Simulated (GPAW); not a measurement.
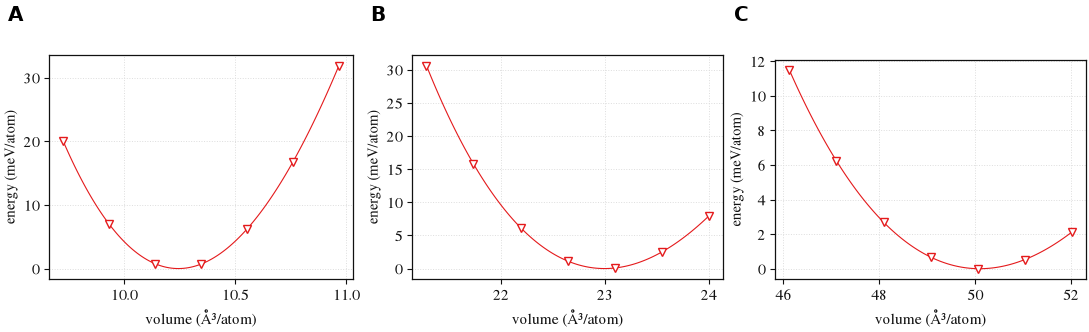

Each panel shows the energy against volume for one of these solids: CsBr, Fm-3m (No. 225); Ge, Fd-3m (No. 227); SiC, F-43m (No. 216).

How it was computed, with GPAW 26.7.0: PAW DFT in plane waves, on a grid or in atomic orbitals, no spin polarisation; energies at scaled volumes of the given cell, shape and fractions fixed, counted from the fit's minimum, third-order Birch-Murnaghan fit. Level: revPBE with D3(BJ).

Match the panels to the solids.

A is SiC (energy from 0.70 meV/atom to 31.90 meV/atom, V0 10.24 Å³/atom, B0 224 GPa); B is Ge (energy from 0.09 meV/atom to 30.61 meV/atom, V0 23 Å³/atom, B0 64.1 GPa); C is CsBr (energy from 0.00 meV/atom to 11.48 meV/atom, V0 50.09 Å³/atom, B0 9.9 GPa).

Cost: 3 timed runs behind this (revPBE+D3(BJ) equation of state; inputs of 2 atoms) needed 71 s to 2.2 min of wall time each, on one thread of Arm Neoverse V1. The hosts were shared with other jobs, which can slow a run.
